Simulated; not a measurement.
Al4Ga4HN8 (charge +1): geometry relaxation (part 3 of 3)

Continued. System: Al4Ga4HN8 (defect cell, 17 atoms in the cell, total charge +1). Method: DFT PBE, scalar-relativistic, plane waves, PAW, no spin polarisation; cutoff 420 eV, 1×1×1 k-mesh, Gaussian smearing of 0.01 eV. The structure derives from a Materials Project entry. It belongs to a series of runs on one base structure; here: H interstitial, charge +1, atoms relaxed at the host's cell.

Geometry of the input (Å; fractional positions):
```
0.0000  0.0000  -5.1428
3.1722  -5.4944  0.0000
-6.3444  0.0000  0.0000
Al 0.0018  0.0026  0.0013
Al 0.0018  0.5005  0.0013
Al 0.0072  0.0012  0.5006
Al 0.0018  0.5005  0.4992
Ga 0.4980  0.3346  0.1673
Ga 0.5007  0.8330  0.1642
Ga 0.5007  0.3377  0.6688
Ga 0.5007  0.8330  0.6688
N  0.8903  0.3346  0.1673
N  0.9034  0.8357  0.1695
N  0.9034  0.3323  0.6662
N  0.9034  0.8357  0.6662
N  0.3676  0.0051  0.0025
N  0.3676  0.4993  0.0025
N  0.3783  0.0012  0.5006
N  0.3676  0.4993  0.4968
H  0.6685  0.6679  0.8339
```

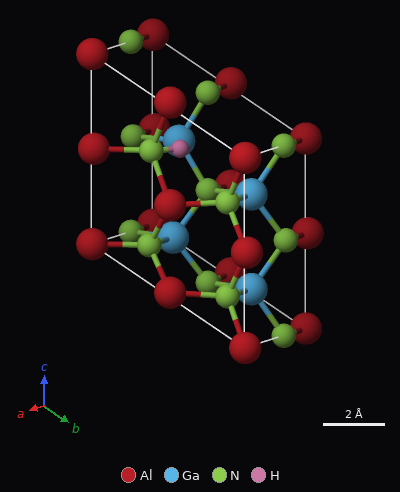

*The geometry at step 14 of the log (ball-and-stick view of the cell of the calculation, seen slightly off an axis).*

## Trajectory as extended XYZ, continued
```
17
Lattice="0.0000 0.0000 -5.1428 3.1722 -5.4944 0.0000 -6.3444 0.0000 0.0000" Properties=species:S:1:pos:R:3:forces:R:3 step=5 energy=-20386.75687
Al    0.0000   -0.0612   -0.0327    0.0000   0.1043   0.1109
Al    1.5377   -2.7279   -0.0334    0.0522  -0.0640   0.0930
Al   -3.1722   -0.0076    0.1087    0.0000   0.0411   0.0315
Al   -1.5377   -2.7279   -0.0334   -0.0522  -0.0640   0.0930
Ga    0.0000   -1.8387   -2.5905    0.0000   0.0052  -0.0349
Ga    1.5883   -4.5849   -2.4583    0.0547   0.0256  -0.1093
Ga   -3.1722   -1.8419   -2.4572    0.0000  -0.0484  -0.0757
Ga   -1.5883   -4.5849   -2.4583   -0.0547   0.0256  -0.1093
N     0.0000   -1.8386   -4.5942    0.0000   0.0114   0.0479
N     1.6435   -4.5523   -4.5847    0.0995   0.0582   0.0408
N    -3.1722   -1.9091   -4.5841    0.0000  -0.2682   0.0573
N    -1.6435   -4.5523   -4.5847   -0.0995   0.0582   0.0408
N     0.0000   -0.0279   -1.8967    0.0000   0.0800  -0.0564
N     1.5679   -2.7444   -1.8967    0.0739  -0.0345  -0.0591
N    -3.1722   -0.0079   -1.7825    0.0000  -0.0187  -0.1113
N    -1.5679   -2.7444   -1.8967   -0.0739  -0.0345  -0.0591
H    -3.1722   -3.6552   -4.1467    0.0000   0.1227   0.1005
17
Lattice="0.0000 0.0000 -5.1428 3.1722 -5.4944 0.0000 -6.3444 0.0000 0.0000" Properties=species:S:1:pos:R:3:forces:R:3 step=6 energy=-20386.77542
Al    0.0000   -0.0551   -0.0276    0.0000   0.0380   0.0148
Al    1.5380   -2.7324   -0.0306   -0.0773  -0.0722  -0.0327
Al   -3.1722   -0.0112    0.1065    0.0000   0.1562  -0.0273
Al   -1.5380   -2.7324   -0.0306    0.0773  -0.0722  -0.0327
Ga    0.0000   -1.8391   -2.5903    0.0000   0.0157   0.0267
Ga    1.5908   -4.5850   -2.4649    0.0126  -0.0096  -0.0840
Ga   -3.1722   -1.8482   -2.4617    0.0000   0.0338   0.0279
Ga   -1.5908   -4.5850   -2.4649   -0.0126  -0.0096  -0.0840
N     0.0000   -1.8378   -4.5916    0.0000   0.0300  -0.0086
N     1.6472   -4.5496   -4.5813   -0.1592  -0.0885   0.0100
N    -3.1722   -1.9264   -4.5792    0.0000  -0.3307   0.0745
N    -1.6472   -4.5496   -4.5813    0.1592  -0.0885   0.0100
N     0.0000   -0.0244   -1.8982    0.0000  -0.0143   0.0202
N     1.5705   -2.7481   -1.8990   -0.0028   0.0251   0.0177
N    -3.1722   -0.0110   -1.7931    0.0000  -0.0603   0.0098
N    -1.5705   -2.7481   -1.8990    0.0028   0.0251   0.0177
H    -3.1722   -3.6238   -4.1350    0.0000   0.4220   0.0397
17
Lattice="0.0000 0.0000 -5.1428 3.1722 -5.4944 0.0000 -6.3444 0.0000 0.0000" Properties=species:S:1:pos:R:3:forces:R:3 step=8 energy=-20388.13301
Al    0.0000   -0.0400   -0.0121    0.0000   0.2669   0.1603
Al    1.4938   -2.7729   -0.0367   -0.5048  -0.4251  -0.1543
Al   -3.1722   -0.0208    0.0979    0.0000   0.8160  -0.3115
Al   -1.4938   -2.7729   -0.0367    0.5048  -0.4251  -0.1543
Ga    0.0000   -1.8388   -2.5883    0.0000   0.0742   0.0304
Ga    1.5870   -4.5999   -2.4760   -0.0070  -0.0737  -0.3608
Ga   -3.1722   -1.8644   -2.4289    0.0000   0.1783   0.3464
Ga   -1.5870   -4.5999   -2.4760    0.0070  -0.0737  -0.3608
N     0.0000   -1.8326   -4.5884    0.0000   0.2648   0.0178
N     1.5982   -4.5769   -4.5759   -0.6287  -0.5682   0.2028
N    -3.1722   -2.0687   -4.5384    0.0000  -2.7667   0.9306
N    -1.5982   -4.5769   -4.5759    0.6287  -0.5682   0.2028
N     0.0000   -0.0276   -1.8924    0.0000   0.0806   0.0357
N     1.5642   -2.7588   -1.8963   -0.0061  -0.0055   0.0059
N    -3.1722   -0.0372   -1.7902    0.0000  -0.3961  -0.1726
N    -1.5642   -2.7588   -1.8963    0.0061  -0.0055   0.0059
H    -3.1722   -3.2599   -4.2116    0.0000   3.6275  -0.4238
17
Lattice="0.0000 0.0000 -5.1428 3.1722 -5.4944 0.0000 -6.3444 0.0000 0.0000" Properties=species:S:1:pos:R:3:forces:R:3 step=10 energy=-20387.99754 accepted=F
Al    0.0000   -0.0321   -0.0072    0.0000   0.2749   0.0510
Al    1.4590   -2.8182   -0.0352   -0.0270  -0.1750  -0.0873
Al   -3.1722   -0.0334    0.0369    0.0000   0.3095   0.4309
Al   -1.4590   -2.8182   -0.0352    0.0270  -0.1750  -0.0873
Ga    0.0000   -1.8351   -2.5841    0.0000  -0.0639   0.0903
Ga    1.5789   -4.6374   -2.5329    0.0333   0.1019  -0.1077
Ga   -3.1722   -1.8841   -2.3349    0.0000  -0.1655  -0.1221
Ga   -1.5789   -4.6374   -2.5329   -0.0333   0.1019  -0.1077
N     0.0000   -1.8219   -4.5818    0.0000  -0.0750  -0.0894
N     1.5729   -4.6219   -4.5577   -0.3625  -0.1886  -0.0837
N    -3.1722   -2.0829   -4.5016    0.0000  11.2578  -4.6102
N    -1.5729   -4.6219   -4.5577    0.3625  -0.1886  -0.0837
N     0.0000   -0.0145   -1.8987    0.0000  -0.1360   0.1036
N     1.5537   -2.7988   -1.8993   -0.1248   0.0555   0.0677
N    -3.1722   -0.0771   -1.8246    0.0000  -0.0356  -0.0202
N    -1.5537   -2.7988   -1.8993    0.1248   0.0555   0.0677
H    -3.1722   -2.8733   -4.1757    0.0000 -10.9537   4.5879
17
Lattice="0.0000 0.0000 -5.1428 3.1722 -5.4944 0.0000 -6.3444 0.0000 0.0000" Properties=species:S:1:pos:R:3:forces:R:3 step=12 energy=-20388.87588
Al    0.0000   -0.0323   -0.0062    0.0000   0.0507   0.0296
Al    1.4737   -2.8234   -0.0463   -0.1132  -0.0436  -0.0202
Al   -3.1722   -0.0218    0.0643    0.0000   0.0574   0.0221
Al   -1.4737   -2.8234   -0.0463    0.1132  -0.0436  -0.0202
Ga    0.0000   -1.8417   -2.5880    0.0000  -0.0121  -0.0287
Ga    1.5805   -4.6341   -2.5374    0.0260  -0.0022  -0.0141
Ga   -3.1722   -1.8741   -2.3389    0.0000   0.0271   0.2630
Ga   -1.5805   -4.6341   -2.5374   -0.0260  -0.0022  -0.0141
N     0.0000   -1.8391   -4.5970    0.0000   0.0520  -0.0038
N     1.5663   -4.6226   -4.5638    0.0011  -0.0364  -0.0002
N    -3.1722   -2.0230   -4.5684    0.0000  -0.2360  -0.0288
N    -1.5663   -4.6226   -4.5638   -0.0011  -0.0364  -0.0002
N     0.0000   -0.0233   -1.8963    0.0000  -0.0119  -0.0076
N     1.5548   -2.7973   -1.9066    0.0160   0.0407  -0.0631
N    -3.1722   -0.0659   -1.8150    0.0000  -0.0860  -0.0187
N    -1.5548   -2.7973   -1.9066   -0.0160   0.0407  -0.0631
H    -3.1722   -2.9311   -4.0685    0.0000   0.2408  -0.0322
17
Lattice="0.0000 0.0000 -5.1428 3.1722 -5.4944 0.0000 -6.3444 0.0000 0.0000" Properties=species:S:1:pos:R:3:forces:R:3 step=14 energy=-20388.95210
Al    0.0000   -0.0333   -0.0026    0.0000  -0.1212  -0.0847
Al    1.4604   -2.8625   -0.0716    0.2907   0.1326   0.2206
Al   -3.1722   -0.0487    0.1033    0.0000   0.0512  -0.0929
Al   -1.4604   -2.8625   -0.0716   -0.2907   0.1326   0.2206
Ga    0.0000   -1.8612   -2.6241    0.0000   0.2113   0.0402
Ga    1.5815   -4.6518   -2.5514    0.0877  -0.1866   0.0082
Ga   -3.1722   -1.8908   -2.1772    0.0000   0.0379   0.4599
Ga   -1.5815   -4.6518   -2.5514   -0.0877  -0.1866   0.0082
N     0.0000   -1.8555   -4.6205    0.0000  -0.1514  -0.0097
N     1.5696   -4.6401   -4.5535    0.0130   0.1147  -0.0629
N    -3.1722   -1.9809   -4.7419    0.0000  -0.6379   0.2041
N    -1.5696   -4.6401   -4.5535   -0.0130   0.1147  -0.0629
N     0.0000   -0.0402   -1.8994    0.0000  -0.0801  -0.0417
N     1.5439   -2.8226   -1.9387    0.0139   0.1039   0.0423
N    -3.1722   -0.0655   -1.7864    0.0000  -0.0856  -0.2951
N    -1.5439   -2.8226   -1.9387   -0.0139   0.1039   0.0423
H    -3.1722   -2.6770   -3.9430    0.0000   0.4453  -0.5963
17
Lattice="0.0000 0.0000 -5.1428 3.1722 -5.4944 0.0000 -6.3444 0.0000 0.0000" Properties=species:S:1:pos:R:3:forces:R:3 step=16 energy=-20389.01558
Al    0.0000   -0.0518   -0.0103    0.0000   0.0268   0.0257
Al    1.4736   -2.8612   -0.0544    0.0620  -0.0051   0.0769
Al   -3.1722   -0.0302    0.0720    0.0000   0.0388   0.0795
Al   -1.4736   -2.8612   -0.0544   -0.0620  -0.0051   0.0769
Ga    0.0000   -1.8640   -2.6141    0.0000  -0.0818  -0.0095
Ga    1.5882   -4.6694   -2.5606   -0.0118   0.0775  -0.0221
Ga   -3.1722   -1.9059   -2.1059    0.0000  -0.0832   0.2358
Ga   -1.5882   -4.6694   -2.5606    0.0118   0.0775  -0.0221
N     0.0000   -1.8716   -4.6101    0.0000  -0.0386   0.0087
N     1.5770   -4.6408   -4.5628    0.0041   0.0211  -0.0213
N    -3.1722   -1.9660   -4.7927    0.0000  -0.3784   0.2468
N    -1.5770   -4.6408   -4.5628   -0.0041   0.0211  -0.0213
N     0.0000   -0.0579   -1.9046    0.0000   0.0264   0.0190
N     1.5422   -2.8304   -1.9235   -0.0177  -0.0592  -0.0604
N    -3.1722   -0.0698   -1.8219    0.0000   0.0018  -0.0778
N    -1.5422   -2.8304   -1.9235    0.0177  -0.0592  -0.0604
H    -3.1722   -2.5862   -3.9317    0.0000   0.4197  -0.4742
17
Lattice="0.0000 0.0000 -5.1428 3.1722 -5.4944 0.0000 -6.3444 0.0000 0.0000" Properties=species:S:1:pos:R:3:forces:R:3 step=17 energy=-20389.04445
Al    0.0000   -0.0583   -0.0081    0.0000   0.0121  -0.0104
Al    1.4743   -2.8685   -0.0471    0.0518   0.0263  -0.0040
Al   -3.1722   -0.0179    0.0622    0.0000  -0.0254  -0.0022
Al   -1.4743   -2.8685   -0.0471   -0.0518   0.0263  -0.0040
Ga    0.0000   -1.8766   -2.6104    0.0000  -0.0419   0.0196
Ga    1.5897   -4.6789   -2.5650   -0.0141   0.0382   0.0053
Ga   -3.1722   -1.9235   -2.0566    0.0000   0.0049   0.1332
Ga   -1.5897   -4.6789   -2.5650    0.0141   0.0382   0.0053
N     0.0000   -1.8808   -4.6036    0.0000  -0.0427   0.0051
N     1.5812   -4.6437   -4.5637    0.0005   0.0186  -0.0072
N    -3.1722   -1.9472   -4.8407    0.0000  -0.2431   0.1625
N    -1.5812   -4.6437   -4.5637   -0.0005   0.0186  -0.0072
N     0.0000   -0.0690   -1.9028    0.0000   0.0181   0.0004
N     1.5400   -2.8448   -1.9202   -0.0251  -0.0341  -0.0328
N    -3.1722   -0.0757   -1.8344    0.0000   0.0086  -0.0557
N    -1.5400   -2.8448   -1.9202    0.0251  -0.0341  -0.0328
H    -3.1722   -2.4863   -3.9355    0.0000   0.2107  -0.1752
17
Lattice="0.0000 0.0000 -5.1428 3.1722 -5.4944 0.0000 -6.3444 0.0000 0.0000" Properties=species:S:1:pos:R:3:forces:R:3 step=19 energy=-20389.05456
Al    0.0000   -0.0742   -0.0088    0.0000  -0.0084   0.0114
Al    1.4793   -2.8831   -0.0407    0.0201   0.0060   0.0067
Al   -3.1722   -0.0153    0.0386    0.0000   0.0112   0.0281
Al   -1.4793   -2.8831   -0.0407   -0.0201   0.0060   0.0067
Ga    0.0000   -1.8898   -2.6005    0.0000  -0.0418  -0.0628
Ga    1.5941   -4.6870   -2.5713   -0.0128   0.0414  -0.0392
Ga   -3.1722   -1.9275   -2.0125    0.0000  -0.1032  -0.0087
Ga   -1.5941   -4.6870   -2.5713    0.0128   0.0414  -0.0392
N     0.0000   -1.9020   -4.5963    0.0000   0.0245   0.0018
N     1.5836   -4.6570   -4.5695    0.0124  -0.0034   0.0127
N    -3.1722   -1.9433   -4.8791    0.0000   0.0080   0.0614
N    -1.5836   -4.6570   -4.5695   -0.0124  -0.0034   0.0127
N     0.0000   -0.0822   -1.9033    0.0000   0.0251   0.0007
N     1.5407   -2.8561   -1.9165    0.0402  -0.0138  -0.0059
N    -3.1722   -0.0742   -1.8575    0.0000   0.0245   0.0092
N    -1.5407   -2.8561   -1.9165   -0.0402  -0.0138  -0.0059
H    -3.1722   -2.3323   -3.9065    0.0000  -0.0005   0.0103
17
Lattice="0.0000 0.0000 -5.1428 3.1722 -5.4944 0.0000 -6.3444 0.0000 0.0000" Properties=species:S:1:pos:R:3:forces:R:3 step=21 energy=-20389.05552
Al    0.0000   -0.0729   -0.0108    0.0000   0.0032  -0.0058
Al    1.4804   -2.8811   -0.0407    0.0027  -0.0015  -0.0020
Al   -3.1722   -0.0141    0.0417    0.0000   0.0007   0.0023
Al   -1.4804   -2.8811   -0.0407   -0.0027  -0.0015  -0.0020
Ga    0.0000   -1.8909   -2.6058    0.0000   0.0015   0.0057
Ga    1.5933   -4.6859   -2.5736   -0.0013   0.0007   0.0010
Ga   -3.1722   -1.9306   -2.0133    0.0000   0.0030  -0.0045
Ga   -1.5933   -4.6859   -2.5736    0.0013   0.0007   0.0010
N     0.0000   -1.8994   -4.5991    0.0000  -0.0092   0.0031
N     1.5845   -4.6553   -4.5693   -0.0052   0.0053   0.0000
N    -3.1722   -1.9420   -4.8698    0.0000  -0.0030   0.0038
N    -1.5845   -4.6553   -4.5693    0.0052   0.0053   0.0000
N     0.0000   -0.0810   -1.9060    0.0000  -0.0083   0.0041
N     1.5419   -2.8567   -1.9170   -0.0062   0.0025  -0.0033
N    -3.1722   -0.0751   -1.8549    0.0000  -0.0021   0.0003
N    -1.5419   -2.8567   -1.9170    0.0062   0.0025  -0.0033
H    -3.1722   -2.3428   -3.9026    0.0000   0.0003  -0.0002
```

The PBE relaxation behind this (17 atoms in its input) took 28 s of wall time on 4 threads of Arm Neoverse N1, with a peak memory of 0.45 GiB. The command was `dft run input.yaml --threads 4 --pin off --max-ram 8192MiB --backend cpu --events-out ev --progress --plain --runs-dir out`. The machine was shared, and the program was a development build.
